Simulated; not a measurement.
Input of the run:

```
crystal:
  lattice:
    - [5.293130461, 0.0, 0.0]
    - [0.0, 5.680217882, 0.0]
    - [0.0, 0.0, 31.3163323814]
  atoms:
    - { symbol: Zn, position: [0.0106138113, 0.7596214256, 0.2567392945] }
    - { symbol: Zn, position: [0.5110583504, 0.0130585961, 0.2564029079] }
    - { symbol: O, position: [0.3592690732, 0.7141251752, 0.2486788798] }
    - { symbol: O, position: [0.8598149867, 0.0592174097, 0.2491680622] }
    - { symbol: Zn, position: [-0.0177155913, 0.2246569231, 0.3003657688] }
    - { symbol: Zn, position: [0.4829494518, 0.5461734781, 0.2992666057] }
    - { symbol: O, position: [0.3611931635, 0.2160564682, 0.3009886168] }
    - { symbol: O, position: [0.8611072594, 0.5559599025, 0.3011763284] }
    - { symbol: Zn, position: [-0.0172289274, 0.7198384392, 0.3541760746] }
    - { symbol: Zn, position: [0.4838905245, 0.050156573, 0.353642522] }
    - { symbol: O, position: [0.3623165928, 0.7165478649, 0.3532774774] }
    - { symbol: O, position: [0.8631862733, 0.0548835262, 0.3539895137] }
    - { symbol: Zn, position: [-0.0220402288, 0.2054613093, 0.4103272256] }
    - { symbol: Zn, position: [0.4820696608, 0.5514135865, 0.4052211639] }
    - { symbol: O, position: [0.3564606434, 0.2203069985, 0.4056229933] }
    - { symbol: O, position: [0.8622419289, 0.5457987867, 0.4064048268] }
    - { symbol: Zn, position: [-0.0478483455, 0.7741505929, 0.451970834] }
    - { symbol: Zn, position: [0.5565348637, 0.0850119147, 0.4527353844] }
    - { symbol: O, position: [0.3534227375, 0.730776313, 0.4566428122] }
    - { symbol: O, position: [1.0658101364, 0.3175727285, 0.498580523] }
basis:
  ecutwfc: 420
kpoints:
  mp_grid: { grid: [7, 6, 1] }
hamiltonian:
  xc: pbe
scf:
  occupations: { method: gaussian, width: 0.1 }
output:
  forces: true
  stress: true
  eigenvalues: true
efield:
  axis: 3
  dipole_correction: true
  ramp_width: 0.04
```

Launched with:
```bash
dft run input.yaml --threads 8 --pin off --max-ram 20480MiB --backend cpu --events-out ev --progress --plain --runs-dir out
```

What does the potential across the slab give for the work function?

The work function is 7.20 eV at the right face and 5.23 eV at the left. The vacuum level is 1.97 eV higher at the right than at the left, so the slab carries a dipole along its normal; the ramp in the vacuum, at or near the edge of the plot, is the dipole correction that keeps each side flat. The outermost atoms are 7.8 Å apart, which leaves 23.5 Å of vacuum in a cell 31.3 Å high.

The atoms aren't at rest in this cell (largest force 1.9 eV/Å), so the relaxed material can differ.

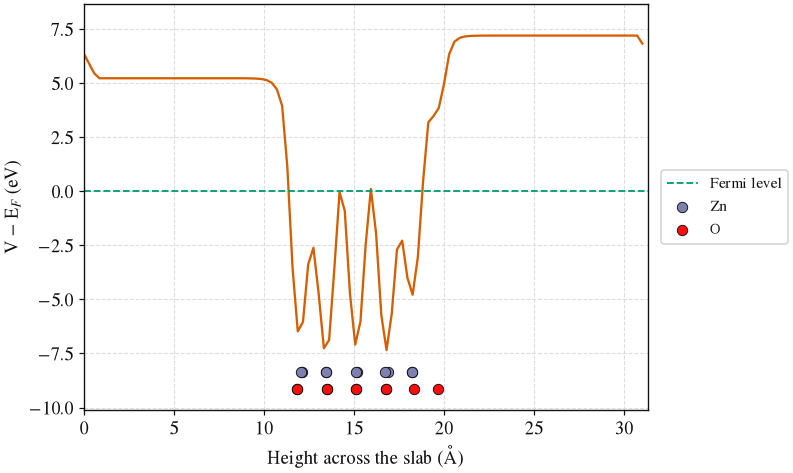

Plane-averaged electrostatic potential energy of an electron across the slab; circles at the bottom mark the heights of the atoms.

Timing: the PBE single point behind this (20 atoms in its input) took 31 s on 8 threads of Intel Xeon Platinum 8488C (Sapphire Rapids), with a peak memory of 4.3 GiB. The host was shared, and the program was a development build.
